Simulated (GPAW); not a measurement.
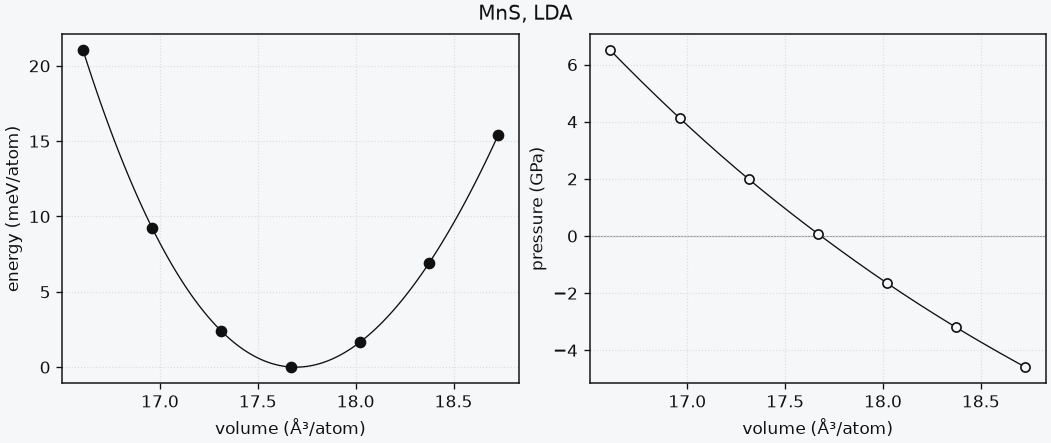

Method: PAW DFT in plane waves, on a grid or in atomic orbitals, collinear spins; energies at scaled volumes of the given cell, shape and fractions fixed, counted from the fit's minimum, third-order Birch-Murnaghan fit (GPAW 26.7.0). Level: LDA+U, collinear spin. Hubbard U: Mn d 6 eV.

k mesh 7×7×7; occupations Fermi–Dirac; smearing width 0.05 eV; potentials GPAW PAW data sets (gpaw data 1.2.1); wave cutoff 600 eV; program settings basis pw.

The given structure:
```xyz
2
Lattice="0.0000 2.6045 2.6045 2.6045 0.0000 2.6045 2.6045 2.6045 0.0000" Properties=species:S:1:pos:R:3 pbc="T T T"
Mn    0.0000    0.0000    0.0000
S     2.6045    2.6045    2.6045
```

Figure. Energy and pressure against volume for MnS, space group Fm-3m (No. 225).

A third-order Birch–Murnaghan fit gives V0 = 17.69 Å³/atom, B0 = 90.3 GPa and B′ = 4.3. The energy is 21.02 meV/atom at volume 16.61 Å³/atom and 15.40 meV/atom at 18.73 Å³/atom; the lowest computed point is at volume 17.67 Å³/atom (0.01 meV/atom), and no other minimum shows. The pressure falls from 6.50 GPa at volume 16.61 Å³/atom to −4.59 GPa at 18.73 Å³/atom, and changes sign near 17.68 Å³/atom.

Input of the run:
```
from ase import Atoms
from ase.eos import EquationOfState
from ase.io import Trajectory
from ase.units import GPa
from gpaw import GPAW, PW

atoms = Atoms(['Mn', 'S'],
              cell=[[0.0, 2.6045, 2.6045],
                    [2.6045, 0.0, 2.6045],
                    [2.6045, 2.6045, 0.0]],
              scaled_positions=[[0.0, 0.0, 0.0],
                                [0.5, 0.5, 0.5]],
              pbc=True)
atoms.set_initial_magnetic_moments([4.0, 0.0])

traj = Trajectory('eos.traj', 'w')
volumes, energies = [], []
for x in [0.94, 0.96, 0.98, 1.0, 1.02, 1.04, 1.06]:
    a = atoms.copy()
    a.set_cell(atoms.cell * x**(1 / 3), scale_atoms=True)
    calc = GPAW(mode=PW(600),
                xc='LDA',
                kpts={'size': (7, 7, 7), 'gamma': True},
                occupations={'name': 'fermi-dirac', 'width': 0.05},
                setups={'Mn': ':d,6.0'},
                nbands=21,
                convergence={'density': 1e-05, 'energy': 1e-05},
                maxiter=150,
                txt=f'eos-{x:.2f}.txt')
    a.calc = calc
    energies.append(a.get_potential_energy(force_consistent=True))
    volumes.append(a.get_volume())
    p = -a.get_stress()[:3].mean() / GPa
    calc.write(f'eos-{x:.2f}.gpw')
    traj.write(a)
    print(f'{x:.2f} {volumes[-1]:10.4f} A^3 {energies[-1]:14.6f} eV {p:9.3f} GPa', flush=True)

v0, e0, B = EquationOfState(volumes, energies, eos='birchmurnaghan').fit()
print(f'V0 = {v0:.4f} A^3, E0 = {e0:.6f} eV, B0 = {B / GPa:.2f} GPa')
```

Launched with:
```bash
OMP_NUM_THREADS=1 python run.py
```

Run time: the LDA+U equation of state behind this (2 atoms in its input) took 1.8 min on one thread of Intel Xeon Platinum 8488C (Sapphire Rapids). The host was shared, so the time is rough.
